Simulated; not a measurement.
The input:

```
crystal:
  lattice:
    - [-1.9052056194, 1.9052056194, 3.4280826668]
    - [1.9052056194, -1.9052056194, 3.4280826668]
    - [1.9052056194, 1.9052056194, -3.4280826668]
  atoms:
    - { symbol: Ba, position: [0.0, 0.0, 0.0] }
    - { symbol: O, position: [0.3920519996, 0.3920519996, 0.0] }
    - { symbol: O, position: [0.6079480004, 0.6079480004, 0.0] }
kpoints:
  mp_grid: { grid: [10, 10, 10] }
  band_path:
    path:
      - [0.0, 0.0, 0.0]
      - [0.0, 0.0, 0.5]
      - [0.25, 0.25, 0.25]
      - [0.0, 0.5, 0.0]
      - [0.5, 0.5, -0.5]
      - [0.3272184614, 0.6727815386, -0.3272184614]
      - [-0.3272184614, 0.3272184614, 0.3272184614]
      - [-0.1544369228, 0.1544369228, 0.5]
      - [0.5, 0.5, -0.1544369228]
    npoints: 1
hamiltonian:
  xc: lda
scf:
  occupations: { method: fixed }
  n_extra_bands: 4
output:
  forces: true
  stress: true
  eigenvalues: true
```

Command:
```bash
dft run input.yaml --threads 2 --pin off --max-ram 2211MiB --backend cpu --events-out ev --progress --plain --runs-dir out
```

What does the calculation give for the electronic structure?

There is a gap; over the k points computed it is 2.06 eV (direct among those points). The upper group of valence states starts about 2.3 eV under the valence-band top (which lies at −1.0 eV on this axis), with a gap beneath it; it holds about 4 electrons a cell. Within the window shown, the tallest peak of the filled states lies 0.3 eV under the valence-band top, at about 4.4 states per eV and cell.

The atoms aren't at rest in this cell (largest force 0.5 eV/Å), so the relaxed material can differ. The cell is at −6 GPa in this functional.

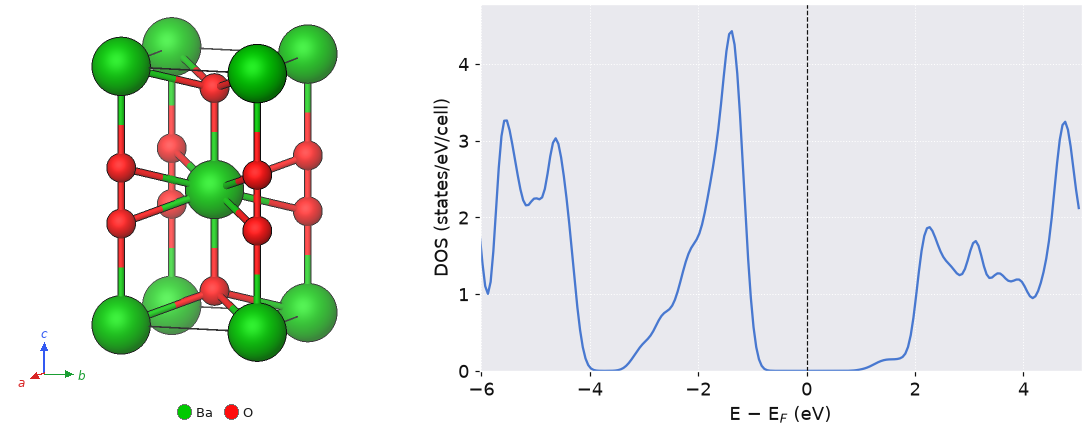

Density of states, beside the structure. Energies are counted from the Fermi level, put mid-gap where there is a gap. The curve is built from the levels of the k mesh with Gaussians 0.3 eV wide, which also blur the band edges.

Timing: the LDA single point behind this (3 atoms in its input) took 4.7 s on 2 threads of Arm Neoverse N1. The host was shared, and the program was a development build.
